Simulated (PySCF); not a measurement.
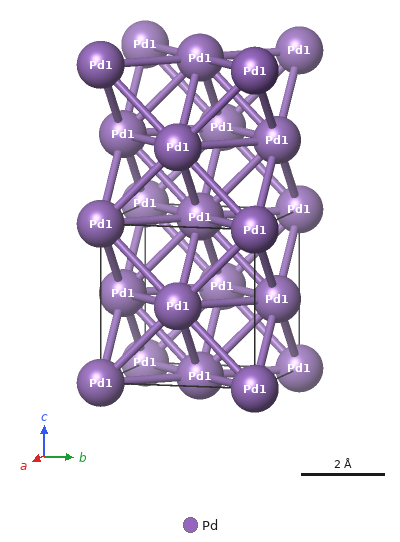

*The structure (ball-and-stick view of the cell 4 times as large as that of the calculation, set on its symmetry axes, repeated 1 × 1 × 2, seen slightly off an axis; atoms are numbered from 1 in the order of the input). An atom can appear more than once, as a periodic image.*

Near neighbours in the periodic cell (some may lie outside the picture): Pd has 12 Pd at 2.75 Å.

**Pd: density-of-states run (part 1 of 3)**

The run: density-of-states run of Pd (1 atom in the cell). Method and program: Kohn-Sham DFT of a periodic cell in Gaussian orbitals, PBEsol, DZVP-MOLOPT-SR/GTH-PBE, no spin polarisation (PySCF 2.14.0).

The structure derives from an entry of the Crystallography Open Database.

The input:
```python
import json
import numpy as np
from pyscf.pbc import gto, scf, dft, df

cell = gto.Cell()
cell.a = '''
  0.0000000000    1.9465000000    1.9465000000
  1.9465000000    0.0000000000    1.9465000000
  1.9465000000    1.9465000000    0.0000000000'''
cell.atom = '''
Pd   0.0000000000    0.0000000000    0.0000000000'''
cell.unit = 'A'
cell.basis = 'DZVP-MOLOPT-SR-GTH-q18'
cell.pseudo = 'GTH-PBE-q18'
cell.ke_cutoff = 102  # hartree
cell.exp_to_discard = 0.02
cell.precision = 1e-08
cell.space_group_symmetry = True
cell.symmorphic = False
cell.max_memory = 5880  # MB
cell.verbose = 4
cell.build()

res = {}
kpts = cell.make_kpts([12, 12, 12], space_group_symmetry=True, time_reversal_symmetry=True)
cell.space_group_symmetry = False  # the mesh holds the operations; no search on the supercells of the integral code
mf = dft.KRKS(cell, kpts, xc='pbesol')
mf = mf.multigrid_numint()
mf = mf.smearing(sigma=0.00183747, method='fermi')  # hartree
mf.conv_tol = 1e-07
mf.max_cycle = 60

mf.kernel()
res.update(converged=bool(mf.converged), e_tot=mf.e_tot, nelec=cell.nelectron, nao=cell.nao, mesh=list(map(int, cell.mesh)), a=cell.lattice_vectors().tolist(), coords=cell.atom_coords().tolist(),
           mo_energy=[np.real(x).tolist() for x in mf.mo_energy], mo_occ=[np.real(x).tolist() for x in mf.mo_occ])
res.update(e_free=mf.e_free, e_zero=mf.e_zero)
res.update(kpts=kpts.kpts_scaled_ibz.tolist(), weights=kpts.weights_ibz.tolist())
res['parts'] = {k: float(np.real(v)) for k, v in mf.scf_summary.items() if np.isscalar(v)}
json.dump(res, open('results.json', 'w'))
if not mf.converged:
    raise SystemExit('SCF not converged')

print('levels (eV)')
for i, kp in enumerate(res['kpts'][:40]):
    print('k %7.4f %7.4f %7.4f  ' % tuple(kp), ' '.join('%.3f' % (x * 27.211386) for x in res['mo_energy'][i][:14]))

mf = mf.to_khf()  # unfold to the whole mesh
kpts = mf.kpts
# Mulliken populations
dm, s = np.asarray(mf.make_rdm1()), np.asarray(mf.get_ovlp())
sites = cell.aoslice_by_atom()[:, 2:]
tot = np.einsum('kij,kji->i', dm, s).real / len(kpts)
res['mulliken'] = [cell.atom_charge(i) - tot[a0:a1].sum() for i, (a0, a1) in enumerate(sites)]
print('Mulliken charges', np.round(res['mulliken'], 5))

# density of states, Gaussians of 0.15 eV
e = np.asarray(mf.mo_energy).real.reshape(1, -1) * 27.211386
ef = mf.get_fermi()
ef = np.max(ef) * 27.211386
x = np.arange(-15, 10.01, 0.1) + round(ef, 1)
dos = np.exp(-((x[:, None, None] - e) / 0.15) ** 2 / 2).sum(-1).T / (0.15 * np.sqrt(2 * np.pi) * len(kpts)) * 2
res.update(dos_e=x.tolist(), dos=dos.tolist())
for a, b in zip(x[::5], dos.T[::5]):
    print('%8.2f' % a, ' '.join('%9.4f' % y for y in b))

# density on a uniform mesh
grids = dft.gen_grid.UniformGrids(cell)
grids.mesh = [15, 15, 15]
grids.build()
ni = dft.numint.KNumInt()
rho = [ni.get_rho(cell, x, grids, kpts) for x in [dm]]
np.save('rho.npy', np.reshape(rho, (-1, *grids.mesh)))
res['done'] = True
json.dump(res, open('results.json', 'w'))
```

Launched with:
```bash
OMP_NUM_THREADS=4 python -u run.py > log
```

Output:
```
Discarded 0 diffused primitive functions, 0 contracted functions

PySCF version 2.14.0

[INPUT] verbose = 4
[INPUT] num. atoms = 1
[INPUT] num. electrons = 18
[INPUT] charge = 0
[INPUT] spin (= nelec alpha-beta = 2S) = 0
[INPUT] symmetry False subgroup None
[INPUT] Mole.unit = A
[INPUT] Symbol           X                Y                Z      unit          X                Y                Z       unit  Magmom
[INPUT]  1 Pd     0.000000000000   0.000000000000   0.000000000000 AA    0.000000000000   0.000000000000   0.000000000000 Bohr   0.0

nuclear repulsion = -100.962017216248
number of shells = 4
number of NR pGTOs = 96
number of NR cGTOs = 25
basis = DZVP-MOLOPT-SR-GTH-q18
ecp = {}
lattice vectors  a1 [0.000000000, 3.678351901, 3.678351901]
                 a2 [3.678351901, 0.000000000, 3.678351901]
                 a3 [3.678351901, 3.678351901, 0.000000000]
dimension = 3
low_dim_ft_type = None
Cell volume = 99.5382
exp_to_discard = 0.02
rcut = 25.438014260058548 (nimgs = [6 6 6])
precision = 1e-08
pseudo = GTH-PBE-q18
ke_cutoff = 102
    = [25 25 25] mesh (15625 PWs)
[Cell] Point group symbol:  m-3m
time reversal: False
k-points in IBZ                         weights
  0:  0.000000,  0.000000,  0.000000    1/1728
  1:  0.500000,  0.500000,  0.000000    3/1728
  2:  0.500000,  0.500000,  0.500000    4/1728
  3:  0.583333,  0.583333,  0.000000    6/1728
  4:  0.583333,  0.583333,  0.583333    8/1728
  5:  0.666667,  0.666667,  0.000000    6/1728
  6:  0.666667,  0.666667,  0.333333    12/1728
  7:  0.666667,  0.666667,  0.666667    8/1728
  8:  0.750000,  0.416667,  0.416667    24/1728
  9:  0.750000,  0.500000,  0.250000    6/1728
 10:  0.750000,  0.750000,  0.000000    6/1728
 11:  0.750000,  0.750000,  0.250000    24/1728
 12:  0.750000,  0.750000,  0.333333    24/1728
 13:  0.750000,  0.750000,  0.416667    24/1728
 14:  0.750000,  0.750000,  0.500000    12/1728
 15:  0.750000,  0.750000,  0.750000    8/1728
 16:  0.833333,  0.416667,  0.416667    12/1728
 17:  0.833333,  0.500000,  0.333333    12/1728
 18:  0.833333,  0.500000,  0.500000    24/1728
 19:  0.833333,  0.583333,  0.250000    24/1728
 20:  0.833333,  0.583333,  0.333333    48/1728
 21:  0.833333,  0.583333,  0.416667    24/1728
 22:  0.833333,  0.583333,  0.583333    24/1728
 23:  0.833333,  0.666667,  0.333333    24/1728
 24:  0.833333,  0.666667,  0.416667    48/1728
 25:  0.833333,  0.666667,  0.500000    24/1728
 26:  0.833333,  0.833333, -0.000000    6/1728
 27:  0.833333,  0.833333,  0.166667    24/1728
 28:  0.833333,  0.833333,  0.250000    24/1728
 29:  0.833333,  0.833333,  0.333333    24/1728
 30:  0.833333,  0.833333,  0.416667    24/1728
 31:  0.833333,  0.833333,  0.500000    24/1728
 32:  0.833333,  0.833333,  0.583333    24/1728
 33:  0.833333,  0.833333,  0.666667    12/1728
 34:  0.833333,  0.833333,  0.833333    8/1728
 35:  0.916667,  0.500000,  0.416667    12/1728
 36:  0.916667,  0.500000,  0.500000    24/1728
 37:  0.916667,  0.583333,  0.333333    24/1728
 38:  0.916667,  0.583333,  0.416667    48/1728
 39:  0.916667,  0.583333,  0.500000    24/1728
 40:  0.916667,  0.583333,  0.583333    24/1728
 41:  0.916667,  0.666667,  0.250000    24/1728
 42:  0.916667,  0.666667,  0.333333    48/1728
 43:  0.916667,  0.666667,  0.416667    48/1728
 44:  0.916667,  0.666667,  0.500000    48/1728
 45:  0.916667,  0.666667,  0.583333    24/1728
 46:  0.916667,  0.666667,  0.666667    24/1728
 47:  0.916667,  0.750000,  0.166667    24/1728
 48:  0.916667,  0.750000,  0.250000    48/1728
 49:  0.916667,  0.750000,  0.333333    48/1728
 50:  0.916667,  0.750000,  0.416667    48/1728
 51:  0.916667,  0.750000,  0.500000    48/1728
 52:  0.916667,  0.750000,  0.583333    48/1728
 53:  0.916667,  0.750000,  0.666667    24/1728
 54:  0.916667,  0.750000,  0.750000    24/1728
 55:  0.916667,  0.833333,  0.416667    24/1728
 56:  0.916667,  0.833333,  0.500000    48/1728
 57:  0.916667,  0.833333,  0.583333    48/1728
 58:  0.916667,  0.833333,  0.666667    48/1728
 59:  0.916667,  0.833333,  0.750000    24/1728
 60:  0.916667,  0.916667,  0.000000    6/1728
 61:  0.916667,  0.916667,  0.083333    24/1728
 62:  0.916667,  0.916667,  0.166667    24/1728
 63:  0.916667,  0.916667,  0.250000    24/1728
 64:  0.916667,  0.916667,  0.333333    24/1728
 65:  0.916667,  0.916667,  0.416667    24/1728
 66:  0.916667,  0.916667,  0.500000    24/1728
 67:  0.916667,  0.916667,  0.583333    24/1728
 68:  0.916667,  0.916667,  0.666667    24/1728
 69:  0.916667,  0.916667,  0.750000    24/1728
 70:  0.916667,  0.916667,  0.833333    12/1728
 71:  0.916667,  0.916667,  0.916667    8/1728

******** <class 'pyscf.pbc.scf.smearing.SmearingKsymAdaptedKRKS'> ********
method = SmearingKsymAdaptedKRKS
initial guess = minao
damping factor = 0
level_shift factor = 0
DIIS = <class 'pyscf.scf.diis.CDIIS'>
diis_start_cycle = 1
diis_space = 8
diis_damp = 0
SCF conv_tol = 1e-07
SCF conv_tol_grad = None
SCF max_cycles = 60
direct_scf = True
direct_scf_tol = 1e-13

******** PBC SCF flags ********
N kpts (BZ) = 1728
N kpts (IBZ) = 72
Exchange divergence treatment (exxdiv) = ewald
    madelung (= occupied orbital energy shift) = 0.05193519404128186
    Total energy shift due to Ewald probe charge = -1/2 * Nelec*madelung = -0.467416746372
DF object = <pyscf.pbc.df.fft.FFTDF object>
XC functionals = pbesol
small_rho_cutoff = 0
Uniform grid, mesh = [25 25 25]
Set gradient conv threshold to 0.000316228
nelec by numeric integration = 18.000000000000007
init E= -127.213248075024
    sigma = 0.00183747  Optimized mu = 0.849661397608  entropy = 0.338258220202
nelec by numeric integration = 18.0
    Total E(T) = -126.959547746073  Free energy = -126.960169285405  E0 = -126.959858515739
cycle= 1 E= -126.959547746073  delta_E= 0.254  |g|= 4.19  |ddm|= 19.5
    sigma = 0.00183747  Optimized mu = 0.560238176019  entropy = 0.301794300398
nelec by numeric integration = 18.000000000000025
    Total E(T) = -126.717360035988  Free energy = -126.717914573961  E0 = -126.717637304975
cycle= 2 E= -126.717360035988  delta_E= 0.242  |g|= 6.21  |ddm|=   31
    sigma = 0.00183747  Optimized mu = 0.737231755506  entropy = 0.389140221716
nelec by numeric integration = 18.000000000000004
    Total E(T) = -127.117307531356  Free energy = -127.118022564839  E0 = -127.117665048098
cycle= 3 E= -127.117307531356  delta_E= -0.4  |g|= 0.0576  |ddm|= 20.4
    sigma = 0.00183747  Optimized mu = 0.734444721658  entropy = 0.386491816977
nelec by numeric integration = 18.000000000000007
    Total E(T) = -127.117317295803  Free energy = -127.118027462922  E0 = -127.117672379363
cycle= 4 E= -127.117317295803  delta_E= -9.76e-06  |g|= 0.0461  |ddm|= 0.326
    sigma = 0.00183747  Optimized mu = 0.733059046981  entropy = 0.388405731176
nelec by numeric integration = 18.000000000000007
    Total E(T) = -127.117334635278  Free energy = -127.118048319157  E0 = -127.117691477218
cycle= 5 E= -127.117334635278  delta_E= -1.73e-05  |g|= 0.00148  |ddm|= 0.137
    sigma = 0.00183747  Optimized mu = 0.733013756851  entropy = 0.388483276429
nelec by numeric integration = 18.000000000000007
    Total E(T) = -127.117334513713  Free energy = -127.118048340079  E0 = -127.117691426896
cycle= 6 E= -127.117334513713  delta_E= 1.22e-07  |g|= 1.15e-05  |ddm|= 0.00477
    sigma = 0.00183747  Optimized mu = 0.733014093216  entropy = 0.388481739763
nelec by numeric integration = 18.0
    Total E(T) = -127.117334516538  Free energy = -127.118048340081  E0 = -127.11769142831
cycle= 7 E= -127.117334516538  delta_E= -2.83e-09  |g|= 6.47e-07  |ddm|= 8.09e-05
    sigma = 0.00183747  Optimized mu = 0.733014139548  entropy = 0.388481680837
```

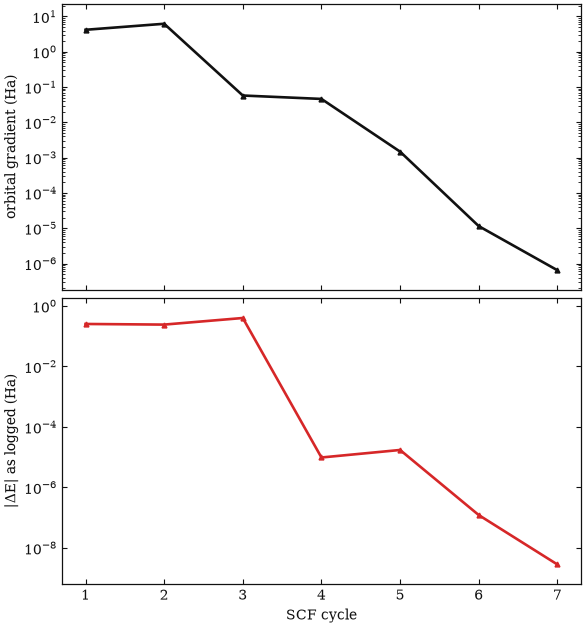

*Convergence of the self-consistent field: orbital gradient and size of the energy change against the SCF cycle.*

The residual falls almost steadily, with no more than small rises.

```
nelec by numeric integration = 17.999999999999996
    Total E(T) = -127.117334516647  Free energy = -127.118048340081  E0 = -127.117691428364
Extra cycle  E= -127.117334516647  delta_E= -1.08e-10  |g|= 1.06e-06  |ddm|= 5.48e-06
converged SCF energy = -127.117334516647
levels (eV)
k  0.0000  0.0000  0.0000   -68.680 -30.005 -30.005 -30.005 12.785 17.074 17.074 17.074 18.731 18.731 48.988 48.988 48.988 54.846
k  0.5000  0.5000  0.0000   -68.616 -30.395 -30.159 -30.159 14.511 14.784 19.929 20.259 20.259 23.196 30.911 34.143 34.143 42.781
k  0.5000  0.5000  0.5000   -68.632 -30.417 -30.064 -30.064 14.583 17.038 17.038 19.945 19.945 20.840 27.318 43.598 43.598 50.667
k  0.5833  0.5833  0.0000   -68.620 -30.370 -30.149 -30.149 14.667 14.914 19.841 19.949 19.949 21.805 32.775 34.801 34.801 42.645
k  0.5833  0.5833  0.5833   -68.635 -30.390 -30.060 -30.060 14.629 17.096 17.096 19.770 19.770 19.830 28.750 43.944 43.944 50.792
k  0.6667  0.6667  0.0000   -68.632 -30.301 -30.121 -30.121 15.006 15.282 19.208 19.208 19.520 19.608 36.549 36.634 36.634 42.345
k  0.6667  0.6667  0.3333   -68.620 -30.285 -30.283 -30.107 15.538 16.272 17.231 18.583 19.466 26.125 28.968 31.591 38.642 50.532
k  0.6667  0.6667  0.6667   -68.644 -30.316 -30.049 -30.049 14.683 17.242 17.242 18.131 19.338 19.338 31.781 44.837 44.837 51.366
k  0.7500  0.4167  0.4167   -68.618 -30.334 -30.234 -30.126 15.192 15.776 17.879 18.892 19.864 26.368 28.701 31.926 36.904 48.955
k  0.7500  0.5000  0.2500   -68.616 -30.278 -30.278 -30.162 15.577 16.514 16.514 18.639 20.261 28.940 28.940 31.078 31.776 52.542
k  0.7500  0.7500  0.0000   -68.648 -30.204 -30.082 -30.082 14.928 15.824 18.100 18.375 18.375 19.303 39.329 39.329 41.192 42.292
k  0.7500  0.7500  0.2500   -68.624 -30.348 -30.172 -30.112 15.275 16.063 17.544 18.338 20.036 23.632 29.541 35.427 37.868 46.320
k  0.7500  0.7500  0.3333   -68.622 -30.347 -30.203 -30.102 15.464 16.287 17.401 18.194 19.756 25.512 27.550 34.333 39.012 48.362
k  0.7500  0.7500  0.4167   -68.625 -30.324 -30.212 -30.085 15.771 16.478 17.062 18.117 19.215 23.996 29.844 33.579 40.899 49.126
k  0.7500  0.7500  0.5000   -68.632 -30.301 -30.181 -30.064 15.997 16.444 16.846 18.064 18.663 22.267 33.066 33.346 43.327 48.264
k  0.7500  0.7500  0.7500   -68.656 -30.213 -30.034 -30.034 14.409 17.021 17.377 17.377 18.880 18.880 35.426 45.879 45.879 52.953
k  0.8333  0.4167  0.4167   -68.616 -30.364 -30.204 -30.144 14.855 15.223 18.806 19.451 20.049 25.339 30.948 31.130 35.353 46.021
k  0.8333  0.5000  0.3333   -68.616 -30.337 -30.219 -30.162 15.236 15.564 17.792 19.041 20.261 26.586 30.975 31.250 32.507 47.817
k  0.8333  0.5000  0.5000   -68.620 -30.353 -30.184 -30.136 14.986 15.359 18.467 19.115 20.092 23.755 31.488 33.069 35.929 45.371
k  0.8333  0.5833  0.2500   -68.618 -30.293 -30.265 -30.138 15.754 16.418 16.531 18.631 19.933 26.663 29.546 31.639 34.381 50.677
k  0.8333  0.5833  0.3333   -68.617 -30.310 -30.247 -30.149 15.550 16.024 17.056 18.744 20.104 27.169 29.208 32.063 33.187 49.633
k  0.8333  0.5833  0.4167   -68.619 -30.333 -30.207 -30.143 15.420 15.649 17.457 19.091 19.939 24.829 31.827 32.691 33.436 47.861
k  0.8333  0.5833  0.5833   -68.630 -30.318 -30.135 -30.111 15.230 15.770 17.708 18.505 19.941 21.373 32.763 36.921 37.578 44.709
k  0.8333  0.6667  0.3333   -68.620 -30.327 -30.225 -30.124 15.926 15.998 16.932 18.443 19.856 26.415 27.769 34.603 34.794 48.268
k  0.8333  0.6667  0.4167   -68.622 -30.324 -30.211 -30.117 15.841 16.101 16.795 18.617 19.671 24.501 30.141 33.837 35.968 48.501
k  0.8333  0.6667  0.5000   -68.628 -30.313 -30.175 -30.100 15.849 15.883 16.874 18.889 19.196 22.501 33.315 33.649 37.524 48.338
k  0.8333  0.8333 -0.0000   -68.664 -30.106 -30.044 -30.044 13.980 16.419 17.677 17.677 18.126 19.011 42.610 42.610 43.541 47.604
k  0.8333  0.8333  0.1667   -68.644 -30.257 -30.079 -30.078 15.132 16.252 17.265 17.936 19.532 19.552 34.631 40.106 41.735 45.501
k  0.8333  0.8333  0.2500   -68.634 -30.332 -30.103 -30.087 15.179 16.649 17.234 17.799 19.901 21.120 31.063 39.754 39.896 45.956
k  0.8333  0.8333  0.3333   -68.628 -30.376 -30.125 -30.088 15.145 16.598 17.653 17.765 19.989 22.985 28.183 38.535 40.157 46.610
k  0.8333  0.8333  0.4167   -68.627 -30.380 -30.139 -30.080 15.197 16.606 17.584 17.970 19.714 23.543 27.628 37.613 41.380 47.330
k  0.8333  0.8333  0.5000   -68.632 -30.343 -30.138 -30.064 15.333 16.757 17.557 17.630 19.161 22.130 30.126 37.053 43.379 47.682
k  0.8333  0.8333  0.5833   -68.641 -30.279 -30.121 -30.046 15.410 16.630 17.150 17.791 18.511 20.803 33.494 36.976 46.028 48.544
k  0.8333  0.8333  0.6667   -68.652 -30.208 -30.088 -30.030 14.889 16.423 17.365 17.863 18.114 19.772 37.373 37.490 49.116 51.031
k  0.8333  0.8333  0.8333   -68.668 -30.109 -30.020 -30.020 13.665 16.837 17.336 17.336 18.666 18.666 39.620 46.926 46.926 55.695
k  0.9167  0.5000  0.4167   -68.616 -30.379 -30.175 -30.160 14.720 14.981 19.276 19.667 20.260 24.415 30.921 33.231 33.789 44.220
k  0.9167  0.5000  0.5000   -68.617 -30.382 -30.168 -30.153 14.653 14.919 19.641 19.735 20.171 23.473 31.466 33.397 34.612 43.526
k  0.9167  0.5833  0.3333   -68.617 -30.322 -30.247 -30.136 15.287 15.791 17.668 18.924 19.945 27.288 28.682 31.163 35.534 49.263
k  0.9167  0.5833  0.4167   -68.617 -30.355 -30.200 -30.149 15.011 15.327 18.357 19.322 20.122 25.157 31.282 31.672 34.434 46.209
k  0.9167  0.5833  0.5000   -68.620 -30.360 -30.165 -30.147 14.882 15.100 18.832 19.689 19.946 22.999 32.883 33.839 34.243 44.152
Mulliken charges [0.]

WARN: Occupied band above Fermi level:
k=6, mo_e=[-2.522173 -1.117816 -1.104835 -1.104835  0.535926  0.62613   0.62613
  0.732968  0.732968  0.765871  1.003911  1.602197  1.602197  1.861966
  1.861966  2.387019  2.387019  2.495548  2.657516  2.657516  2.854711
  2.87083   3.256557  3.256557  4.591682], mo_occ=[2.       2.       2.       2.       2.       2.       2.       1.012549
 1.012543 0.       0.       0.       0.       0.       0.       0.
 0.       0.       0.       0.       0.       0.       0.       0.
 0.      ]

WARN: Occupied band above Fermi level:
k=65, mo_e=[-2.521741 -1.116076 -1.107954 -1.107952  0.539021  0.548074  0.729154
  0.733108  0.733108  0.801305  1.204473  1.2789    1.2789    1.567192
  2.15595   2.216095  2.422139  2.42214   2.529881  2.600056  2.789161
  2.789161  3.301979  3.387833  3.387833], mo_occ=[2.       2.       2.       2.       2.       2.       1.781987 0.97441
 0.97435  0.       0.       0.       0.       0.       0.       0.
 0.       0.       0.       0.       0.       0.       0.       0.
 0.      ]
```

A run of the PySCF calculation behind this took 2 min of wall time on 4 threads of Intel Xeon 6975P-C (Granite Rapids). The host was shared with other jobs.
